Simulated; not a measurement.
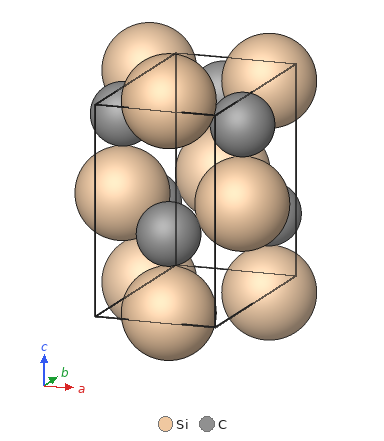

Space-filling representation of a periodic structure, projected slightly off an axis. Thin lines show the conventional unit cell, with boundary atoms drawn in all their periodic places.

SiC, space group Cmc2_1 (No. 36), a = 2.962 Å, b = 5.327 Å, c = 5.048 Å, α = 90.00°, β = 90.00°, γ = 90.00°. Starting structure: a structure listed in the Materials Project. The cell was then strained or its atoms displaced on purpose. The program was used for an electronic-structure calculation on it.

This one geometry was computed with an electronic-structure code (DFT, plane waves, PAW) at three levels of theory: HSE06, PBE and r2SCAN. It was relaxed with r2SCAN and then strained.

Question: Which level gives the highest pressure at this volume, and what does that say about its equilibrium volume?

Answer: Highest: PBE (12.7 GPa), which points to the largest equilibrium volume. Lowest, with the smallest volume: HSE06 (8.1 GPa). Levels within 0.5 GPa of each other can't be told apart.

Question: How does the band gap change with the level of theory?

Answer: PBE: a gap of 1.87 eV, indirect; r2SCAN: a gap of 2.24 eV, indirect; HSE06: a gap of 2.75 eV, indirect.

Question: Collect the results in a table.

Answer:
| level | cutoff (eV) | k-mesh of the run's cell | gap (eV) | pressure (GPa) |
| --- | --- | --- | --- | --- |
| HSE06 | 420 | 6×6×4 | 2.75 | 8.1 |
| PBE | 420 | 12×12×6 | 1.87 | 12.7 |
| r2SCAN | 500 | 12×12×6 | 2.24 | 9.3 |

Gaps are taken on the k-mesh or band path of each run.

Wall time of the runs with 4 atoms in the input: PBE single point, 2.4 s; r2SCAN single point, 4.3 s; HSE06 single point, 20 s. They ran on 4 threads of Intel Xeon Platinum 8488C (Sapphire Rapids). Launch command: `dft run input.yaml --threads 4 --pin off --max-ram 5529MiB --backend cpu --events-out ev --progress --plain --runs-dir out`. The times give a sense of scale, and aren't a controlled comparison. The hosts were shared, and the program was a development build.
